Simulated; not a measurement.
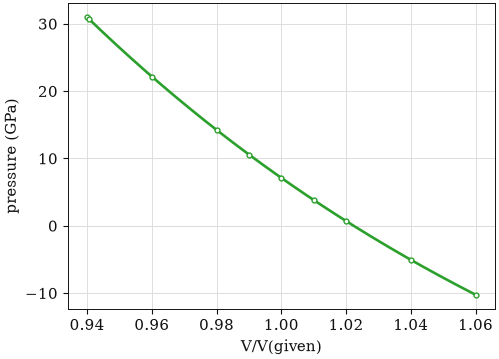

Caption: Pressure against V/V(given) for NbN, space group Fm-3m (No. 225).

V(given) is 10.57 Å³/atom.

The pressure falls from 31.0 GPa at V/V(given) 0.9400 to −10.2 GPa at 1.0600, and changes sign near 1.022. The volume at zero pressure from a fit of the pressures is 10.8 Å³/atom. The bulk modulus from that fit is 307 GPa.

Method: periodic Kohn-Sham DFT of a crystal at fixed atoms, scaled to the stated factor times the given cell; pressure positive in compression. Level: PBE.

method frozen-core PAW; relativity scalar; k mesh 13×13×13; occupations Fermi–Dirac; smearing width 0.08 eV; wave cutoff 420 eV; PAW set soft_2.

Cell as given: a = 3.103 Å, b = 3.103 Å, c = 3.103 Å, α = 60.00°, β = 60.00°, γ = 60.00°; 2 atoms.

Cost: 10 timed runs behind this (inputs of 2 atoms) needed 3.4 to 14 s of wall time each (median 3.7 s), on one thread of Arm Neoverse V1. The hosts were shared with other jobs. The program was a development build.
